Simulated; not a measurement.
W

The calculation's input:

```
crystal:
  lattice:
    - [-1.5973, 1.5973, -1.5973]
    - [-1.5973, -1.5973, 1.5973]
    - [0.0, 6.92173982, 5.85666018]
  atoms:
    - { symbol: W, position: [-0.1458625, 0.1458625, 0.875] }
    - { symbol: W, position: [0.4791625, 0.5208375, 0.125] }
    - { symbol: W, position: [-0.0625125, 0.0625125, 0.375] }
    - { symbol: W, position: [0.3958125, 0.6041875, 0.625] }
basis:
  ecutwfc: 420
kpoints:
  mp_grid: { grid: [18, 18, 5] }
hamiltonian:
  xc: pbe
scf:
  occupations: { method: gaussian, width: 0.15 }
output:
  forces: true
  stress: true
  eigenvalues: true
  write_density: true
  write_potential: true
  elf: true
  volumetric_format: npy
```

Command:

```sh
dft run input.yaml --threads 2 --pin off --max-ram 5120MiB --backend cpu --events-out ev --progress --plain --runs-dir out
```

Below, planes, directions and counts refer to the conventional cell (a = 4.52 Å, b = 3.19 Å, c = 9.07 Å, α = 90.00°, β = 94.76°, γ = 90.00°).

Space group C2/m; not relaxed (largest force 1.6 eV/Å).

Level of theory: DFT PBE, scalar-relativistic, plane waves, PAW.

### Predict the valence pseudo-density and electron localisation function between the atoms.

W–W (2.71 Å): ρ is about 0.43 e/Å³ halfway; the ELF is about 0.35 at the midpoint.

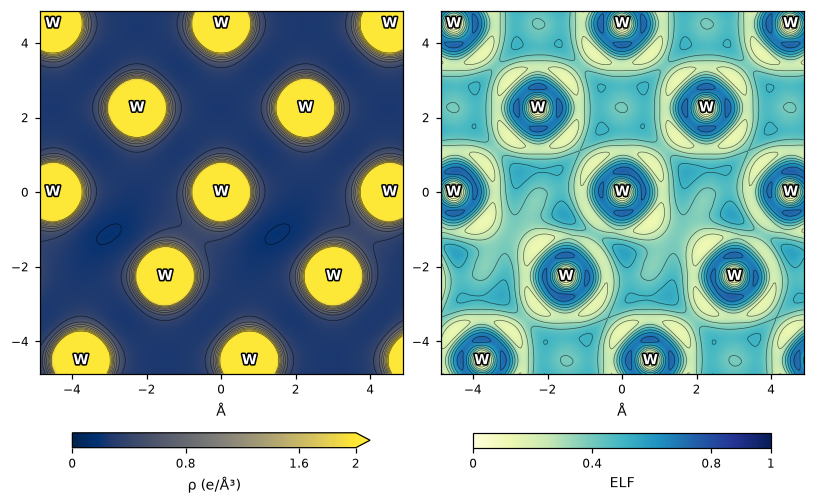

Computed valence pseudo-density and electron localisation function on the (010) plane of the conventional cell, in this order. 

Core electrons are frozen (PAW), and the valence fields are smoothed inside the atomic spheres.

Cost: the PBE single point behind this (4 atoms in its input) took 31 s of wall time on 2 threads of Arm Neoverse V1, with a peak memory of 0.81 GiB. The host was shared, and the program was a development build.
